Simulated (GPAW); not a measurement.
# CuO (Pmmm) in GPAW: a series of runs

Runs on CuO. Level: PBE. Tasks: single point.

Program: GPAW 26.7.0. These are calculated values, not measurements. Logs are shortened: lines on timing, memory, paths and dates and some standing lists are left out, and cuts for length are marked. The log counts tension as positive stress, the text compression.

### Step 1. The crystal as given

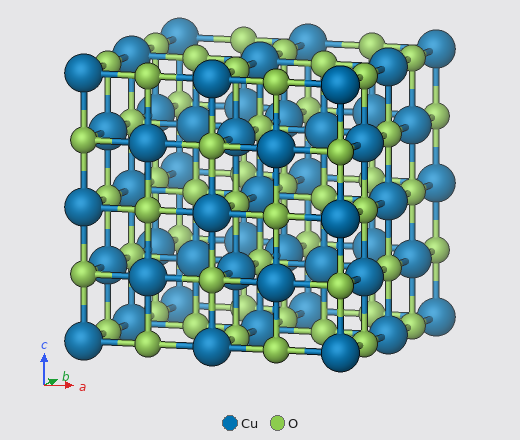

The structure, seen slightly off an axis (copper blue, oxygen green).

The cell comes from a database or a generator and needn't be the stable form of this composition.

### Step 2. Single point, PBE, 10.54 Å³/atom

Contents of run.py:

```python
from ase.dft.bandgap import bandgap
from ase.io import read, write
from ase.units import Bohr, GPa
from gpaw import GPAW, PW
from gpaw.elf import elf_from_dft_calculation

atoms = read('POSCAR')

calc = GPAW(mode=PW(800),
            xc='PBE',
            kpts={'size': (4, 4, 5), 'gamma': True},
            occupations={'name': 'fermi-dirac', 'width': 0.05},
            nbands=47,
            convergence={'density': 1e-05, 'energy': 1e-05},
            maxiter=150,
            txt='gpaw.txt')
atoms.calc = calc
energy = atoms.get_potential_energy()
forces = atoms.get_forces()
stress = atoms.get_stress()
calc.write('gs.gpw')
write('result.traj', atoms)
print(f'Energy: {energy:.6f} eV')
print('Forces (eV/A):')
print(forces.round(4))
print('Stress (GPa):', (stress / GPa).round(3))
print('Fermi level:', round(calc.get_fermi_level(), 4), 'eV')
print(f'Gap: {bandgap(calc)[0]:.4f} eV, direct: {bandgap(calc, direct=True)[0]:.4f} eV')

# fields on the real-space grid
write('density.cube', atoms, data=calc.get_pseudo_density() * Bohr**3)
write('potential.cube', atoms, data=calc.get_electrostatic_potential())
write('elf.cube', atoms, data=elf_from_dft_calculation(calc).data)
```

Contents of POSCAR:

```
CuO
1.0
    3.9112807800      0.0000000000      0.0000000000
    0.0000000000      4.1609370000      0.0000000000
    0.0000000000      0.0000000000      3.8876430000
Cu O
3 3
Direct
    0.5000000000      0.0000000000      0.5000000000
    0.0000000000      0.5000000000      0.5000000000
    0.0000000000      0.0000000000      0.0000000000
    0.0000000000      0.0000000000      0.5000000000
    0.5000000000      0.0000000000      0.0000000000
    0.0000000000      0.5000000000      0.0000000000
```

Potentials or basis: GPAW PAW data sets (gpaw-data 1.2.1), pw.

On the command line:

```
OMP_NUM_THREADS=1 python run.py
```

gpaw.txt:

```text
__  _  _
 | _ |_)|_||  |
 |__||  | ||/\| - 26.7.0

Input parameters:
  mode=PW(ecut=800.0),
  convergence={'density': 1e-05, 'energy': 1e-05},
  kpts=MonkhorstPack(size=(4, 4, 5), gamma=True),
  maxiter=150,
  nbands=47,
  occupations=Occupations(name='fermi-dirac', width=0.05),
  xc=XC(name='PBE')

Diagonalizing LCAO Hamiltonian
Converting LCAO to pw mode
    .---------.
   /|         |
  / |         |
 *  |         |
 | Cu         |
 O  .-Cu------.
 | O         /
 |/         /
 Cu---O----*

Atoms  # Å, Bohr magnetons
|   | symbol |        x |        y |        z |    initial magnetic moments |
|---|--------|----------|----------|----------|-----------------------------|
| 0 |     Cu | 1.955640 | 0.000000 | 1.943822 | ( 0.0000,  0.0000,  0.0000) |
| 1 |     Cu | 0.000000 | 2.080468 | 1.943822 | ( 0.0000,  0.0000,  0.0000) |
| 2 |     Cu | 0.000000 | 0.000000 | 0.000000 | ( 0.0000,  0.0000,  0.0000) |
| 3 |      O | 0.000000 | 0.000000 | 1.943822 | ( 0.0000,  0.0000,  0.0000) |
| 4 |      O | 1.955640 | 0.000000 | 0.000000 | ( 0.0000,  0.0000,  0.0000) |
| 5 |      O | 0.000000 | 2.080468 | 0.000000 | ( 0.0000,  0.0000,  0.0000) |

Unit cell  # Å
| periodic |        x |        y |        z |  lengths |    angles |
|----------|----------|----------|----------|----------|-----------|
|      yes | 3.911281 | 0.000000 | 0.000000 | 3.911281 | 90.000000 |
|      yes | 0.000000 | 4.160937 | 0.000000 | 4.160937 | 90.000000 |
|      yes | 0.000000 | 0.000000 | 3.887643 | 3.887643 | 90.000000 |

Number of symmetries: 8
Symmetry operations  # r_c * U_cc + t_c -> r_c
|   | kind |            matrix            |
|---|------|------------------------------|
| 0 |  E   |  1, 0, 0,  0, 1, 0,  0, 0, 1 |
| 1 |  σ   |  1, 0, 0,  0, 1, 0,  0, 0,-1 |
| 2 |  σ   |  1, 0, 0,  0,-1, 0,  0, 0, 1 |
| 3 |  C2  |  1, 0, 0,  0,-1, 0,  0, 0,-1 |
| 4 |  σ   | -1, 0, 0,  0, 1, 0,  0, 0, 1 |
| 5 |  C2  | -1, 0, 0,  0, 1, 0,  0, 0,-1 |
| 6 |  C2  | -1, 0, 0,  0,-1, 0,  0, 0, 1 |
| 7 |  i   | -1, 0, 0,  0,-1, 0,  0, 0,-1 |

BZ-sampling:
  Number of BZ points: 80
  Number of IBZ points: 27

  Monkhorst-Pack size: [4, 4, 5]
  Monkhorst-Pack shift: [0.125, 0.125, 0.0]

K-points  # in reciprocal-cell coordinates
|     |                                coordinates |     weight |
|-----|--------------------------------------------|------------|
|   0 | (  0.00000000,   0.00000000,   0.00000000) | 0.01250000 |
|   1 | (  0.00000000,   0.00000000,   0.20000000) | 0.02500000 |
|   2 | (  0.00000000,   0.00000000,   0.40000000) | 0.02500000 |
|   3 | (  0.00000000,   0.25000000,   0.00000000) | 0.02500000 |
|   4 | (  0.00000000,   0.25000000,   0.20000000) | 0.05000000 |
|   5 | (  0.00000000,   0.25000000,   0.40000000) | 0.05000000 |
|   6 | (  0.00000000,   0.50000000,   0.00000000) | 0.01250000 |
|   7 | (  0.00000000,   0.50000000,   0.20000000) | 0.02500000 |
|   8 | (  0.00000000,   0.50000000,   0.40000000) | 0.02500000 |
|   9 | (  0.25000000,   0.00000000,   0.00000000) | 0.02500000 |
| ... |                                            |            |
|  26 | (  0.50000000,   0.50000000,   0.40000000) | 0.02500000 |

Plane wave coefficients: 3270
Cutoff: 800.0 eV

Spin-components: 1 (collinear spins)
Bands:           47
Projectors:      33
Spin-degeneracy: 2
Datatype:        complex128

Parallelization:
  kpt:    1
  domain: 1
  band:   1

Density:
  Valence electrons: 51.0
  Components: 1
  Grid points: [27 28 27]
  Charge: 0.0  # |e|

Potential:
  Grid points: [27 28 27]

species:
  Cu:
    name:    Copper
    Z:       29.0
    valence: 11
    core:    18
    charge:  0.0  # [|e|]
    compensation charges:
      type: gauss
      rc: 0.33  # [Å]
      lmax: 2
    cutoffs:
      filter: 2.06  # [Å]
      core: 2.43  # [Å]
    projectors
    | kind |    occ | energy [eV] | rcut [Å] |
    |------|--------|-------------|----------|
    |   4s |  1.000 |      -4.609 |    1.164 |
    |   4p |  0.000 |      -0.698 |    1.164 |
    |   3d | 10.000 |      -5.039 |    1.058 |
    |    s |        |      22.603 |    1.164 |
    |    p |        |      26.513 |    1.164 |
    |    d |        |      22.172 |    1.058 |

    Using partial waves for Cu as LCAO basis

  O:
    name:    Oxygen
    Z:       8.0
    valence: 6
    core:    2
    charge:  0.0  # [|e|]
    compensation charges:
      type: gauss
      rc: 0.21  # [Å]
      lmax: 2
    cutoffs:
      filter: 1.17  # [Å]
      core: 0.83  # [Å]
    projectors
    | kind |    occ | energy [eV] | rcut [Å] |
    |------|--------|-------------|----------|
    |   2s |  2.000 |     -23.961 |    0.688 |
    |   2p |  4.000 |      -9.029 |    0.598 |
    |    s |        |       3.251 |    0.688 |
    |    p |        |      18.182 |    0.598 |
    |    d |        |       0.000 |    0.619 |

    Using partial waves for O as LCAO basis

Reference energy: -141186.912427  # eV

eigensolver:
  PPCG
  Converge bands: occupied
  niter=2

density mixing:
  MSR1-Mixer
  Pratt-step length: 0.05
  Maximum mixing coefficient: 0.75
  Old densities: 10
  SVD Regularization: 0.005
  Good broyden scale: 1.0
  Trust region scale: 1.0
  Backstep threshold: 4.0
  History deletion threshold: 6.0
  Fourier metric: weight=20.0, sigma=0.015

occupation numbers:
  Fermi-Dirac:
    width: 0.0500  # eV

poisson solver:
  ecut: 6400.0  # eV

xc functional:
  name: PBE with 2 nearest neighbor stencil

convergence criteria:
- Maximum integral of absolute [dens]ity change: 1e-05 electrons / valence electron
- Maximum [total energy] change in last 3 cyles: 1e-05 eV / valence electron
- Maximum integral of absolute [eigenst]ate change: 4e-08 eV^2 / valence electron
maximum number of iterations: 150

SCF iterations
|iter     | |      energy | eigst |  dens |
|---------|-|-------------|-------|-------|
|iter:   1| |  -37.744142 | +0.48 |       |
|iter:   2| |  -34.057261 | -1.39 | -0.89 |
|iter:   3| |  -31.067979 | -0.79 | -0.97 |
|iter:   4| |  -28.759447 | -1.85 | -1.16 |
|iter:   5| |  -28.231690 | -2.14 | -1.39 |
|iter:   6| |  -28.085997 | -2.99 | -1.55 |
|iter:   7| |  -28.026519 | -3.36 | -1.71 |
|iter:   8| |  -28.004965 | -3.62 | -2.02 |
|iter:   9| |  -28.004282 | -4.32 | -2.46 |
|iter:  10| |  -28.003892 | -5.10 | -2.80 |
|iter:  11| |  -28.003934c| -5.37 | -2.99 |
|iter:  12| |  -28.003905c| -6.38 | -3.39 |
|iter:  13| |  -28.003859c| -7.22 | -3.99 |
|iter:  14| |  -28.003881c| -7.89c| -4.20 |
|iter:  15| |  -28.003885c| -8.35c| -4.75 |
|iter:  16| |  -28.003878c| -8.64c| -4.75 |
|iter:  17| |  -28.003879c| -9.34c| -5.57c|

Converged in 17 steps
Energy contributions relative to reference atoms: (reference = -141186.912427)

Energy contributions:
  Kinetic:          11.937931
  Coulomb:         -16.716709
  Zero:              0.939365
  External:          0.000000
  Xc:              -24.146683
  Entropy:          -0.035566
  Spinorbit:         0.000000
  ----------------------------
  Free energy:     -28.021662
  Extrapolated:    -28.003879

dipole moment: (-38.926516, -41.431318, -30.314993)  # |e|*Ang

Fermi level: 5.761
Eigenvalues  # (at kpt = [0.000, 0.000, 0.000])
| band index |      eig [eV] | occ [0-2] |
|------------|---------------|-----------|
|          0 |       -14.650 |     2.000 |
|        ... |               |           |
|         19 |         3.697 |     2.000 |
|         20 |         3.699 |     2.000 |
|         21 |         3.821 |     2.000 |
|         22 |         3.996 |     2.000 |
|         23 |         4.078 |     2.000 |
|         24 |         4.133 |     2.000 |
|         25 |         4.212 |     2.000 |
|         26 |         4.236 |     2.000 |
|         27 |         6.997 |     0.000 |
|         28 |        12.156 |     0.000 |
|         29 |        13.675 |     0.000 |
|         30 |        14.366 |     0.000 |
|         31 |        15.120 |     0.000 |
|         32 |        17.087 |     0.000 |
|         33 |        17.354 |     0.000 |
|         34 |        19.620 |     0.000 |
|        ... |               |           |
|         46 |        27.910 |     0.000 |

No gap
No difference between direct/indirect transitions

Forces  # eV/Ang
|        x |       y |       z |
|----------|---------|---------|
| -0.00000 | 0.00000 | 0.00000 |  # Cu   0
|  0.00000 | 0.00000 | 0.00000 |  # Cu   1
| -0.00000 | 0.00000 | 0.00000 |  # Cu   2
| -0.00000 | 0.00000 | 0.00000 |  # O    3
| -0.00000 | 0.00000 | 0.00000 |  # O    4
| -0.00000 | 0.00000 | 0.00000 |  # O    5

Stress tensor  # eV/Ang^3
|         x |         y |         z |
|-----------|-----------|-----------|
| -0.111636 |  0.000000 |  0.000000 |
|  0.000000 | -0.050383 |  0.000000 |
|  0.000000 |  0.000000 | -0.084261 |

# Writing to gs.gpw (mode='')
```

Run time: 2.4 min. Hardware: 1 thread of Arm Neoverse V1, shared host; peak memory 0.25 GiB.

What came out:

```
Free energy            : -28.0217 eV
Pressure               : 13.2 GPa
Band gap on the k mesh : none (metal or under the smearing width)
```

Caveat: the k mesh is coarse (spacing up to 0.40 Å⁻¹), so the values aren't converged; the density grid can change from cell to cell, which puts small steps into energies and stress; an odd number of electrons without spin polarisation forces a metal; a magnetic or distorted state may lie lower; the run has no spin polarisation, though such a crystal can be magnetic; semilocal functionals often make such compounds metallic where correlation or magnetic order opens a gap, which also shifts bond lengths.

### Step 3. Single point, PBE, 10.77 Å³/atom

run.py: that of step 2 with these lines changed.

```diff
@@ -2,5 +2,4 @@
 from ase.io import read, write
-from ase.units import Bohr, GPa
+from ase.units import GPa
 from gpaw import GPAW, PW
-from gpaw.elf import elf_from_dft_calculation
 
@@ -28,6 +27 @@
 print(f'Gap: {bandgap(calc)[0]:.4f} eV, direct: {bandgap(calc, direct=True)[0]:.4f} eV')
-
-# fields on the real-space grid
-write('density.cube', atoms, data=calc.get_pseudo_density() * Bohr**3)
-write('potential.cube', atoms, data=calc.get_electrostatic_potential())
-write('elf.cube', atoms, data=elf_from_dft_calculation(calc).data)
```

POSCAR: that of step 2 with these lines changed.

```diff
@@ -2,3 +2,3 @@
 1.0
-    3.9112807800      0.0000000000      0.0000000000
+    3.9944995200      0.0000000000      0.0000000000
     0.0000000000      4.1609370000      0.0000000000
```

Potentials or basis: GPAW PAW data sets (gpaw-data 1.2.1), pw.

On the command line:

```
OMP_NUM_THREADS=1 python run.py
```

It took 2.2 min on 1 thread of Arm Neoverse V1, shared host; peak memory 0.25 GiB.

Results (log left out):

| Quantity | Value |
| --- | --- |
| Free energy | -28.1510 eV |
| Pressure | 9.4 GPa |
| Band gap on the k mesh | none (metal or under the smearing width) |

Caveat: the k mesh is coarse (spacing up to 0.39 Å⁻¹), so the values aren't converged; the density grid can change from cell to cell, which puts small steps into energies and stress; an odd number of electrons without spin polarisation forces a metal; a magnetic or distorted state may lie lower; the run has no spin polarisation, though such a crystal can be magnetic; semilocal functionals often make such compounds metallic where correlation or magnetic order opens a gap, which also shifts bond lengths.
